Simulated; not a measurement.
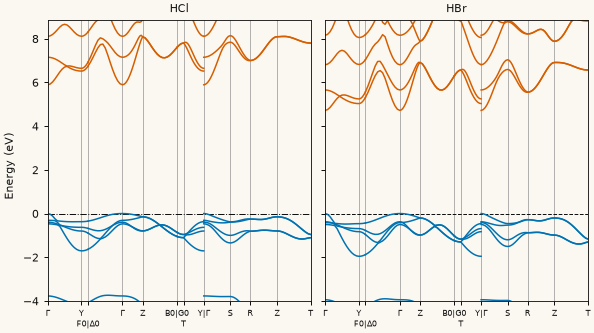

Band structures of two compounds with space group Cmc2_1 and 4 atoms in the cell that differ in one element, each in its own cell. Zero is the valence-band top, or the Fermi level for a metal. DFT PBE+D3(BJ), scalar-relativistic, plane waves, PAW, no spin polarisation.

**What does putting Br in place of Cl do to the gap?**

Gaps along the path: HCl 5.89 eV (direct), at 19.4 Å³ per atom; HBr 4.72 eV (direct), at 22.5 Å³ per atom. Going from Cl to the heavier Br narrows the gap by 1.17 eV.

Time and hardware: of two timed runs behind this (PBE+D3(BJ) single point), the shorter took 62 s of wall time and the longer 68 s, on one thread of Arm Neoverse V1. Shared hosts; development build.
